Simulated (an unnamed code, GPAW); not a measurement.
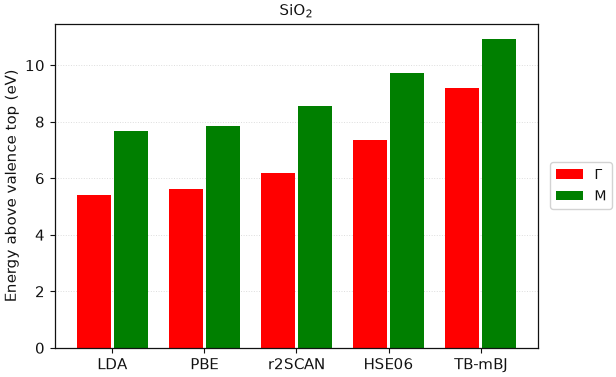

Lowest conduction level at each named k point, counted from the valence-band top at M, by several methods on one cell of SiO$_{2}$, space group P6_322, 12 atoms in the cell; a = 5.069 Å, c = 8.558 Å (hexagonal axes). All runs are without spin-orbit coupling and carry no moments. The cell is at 4 GPa in PBE. In some of the methods the smallest gap lies off these points.

Q: Does HSE06 shift these levels rigidly from PBE?

A: The shifts are +1.73 eV at Γ and +1.88 eV at M: a spread of 0.15 eV on a mean of 1.80 eV, so one shift describes them well.

Q: How do the methods rank at Γ?

A: From low to high: LDA 5.41, PBE 5.61, r2SCAN 6.20, HSE06 7.34, TB-mBJ 9.20 eV.

Q: Do the methods agree on which of these conduction levels is lowest?

A: Yes: all put it at Γ.

| method | program | Γ (eV) | M (eV) |
| --- | --- | --- | --- |
| LDA | unnamed code | 5.41 | 7.66 |
| PBE | unnamed code | 5.61 | 7.86 |
| r2SCAN | unnamed code | 6.20 | 8.56 |
| HSE06 | unnamed code | 7.34 | 9.74 |
| TB-mBJ | GPAW | 9.20 | 10.92 |

Settings. LDA: unnamed-code PAW, 6×6×3 k mesh, 420 eV cutoff, Fermi-Dirac smearing of 0.05 eV (unnamed code). PBE: unnamed-code PAW, 6×6×3 k mesh, 420 eV cutoff, Fermi-Dirac smearing of 0.05 eV (unnamed code). r2SCAN: unnamed-code PAW, 6×6×3 k mesh, 500 eV cutoff, Fermi-Dirac smearing of 0.05 eV (unnamed code). HSE06: unnamed-code PAW, 4×4×2 k mesh, 420 eV cutoff, Fermi-Dirac smearing of 0.05 eV (unnamed code). TB-mBJ: GPAW PAW data sets for LDA (gpaw-data 1.2.1), 4×4×2 k mesh, 800 eV cutoff, Fermi-Dirac smearing of 0.05 eV (GPAW 26.7.0).

These are five of the 6 methods that were run on this cell. The runs come from different programs and meshes, which adds differences of its own. The usual form of SiO2 is α-quartz. LDA, r2SCAN, HSE06 and TB-mBJ: the PAW data sets were made with another functional. LDA, GGA and most meta-GGA functionals understate gaps. TB-mBJ: this is a model potential built to give gaps, with no total energy. Over all k points computed the smallest gap is 5.37 eV in LDA and 6.16 eV in r2SCAN.

Wall time of the runs with 12 atoms in the input: PBE single point in the unnamed code, 4.6 s on 4 threads; HSE06 single point in the unnamed code, 15 s on one NVIDIA H100 GPU, with 2 threads; LDA band structure in the unnamed code, 41 s on 4 threads; r2SCAN band structure in the unnamed code, 44 s on 4 threads. They ran on various AMD EPYC and Intel Xeon processors, plus one NVIDIA H100 GPU for one of the runs. Each time covers all that its run computed. The hosts were shared, and the unnamed code was a development build.
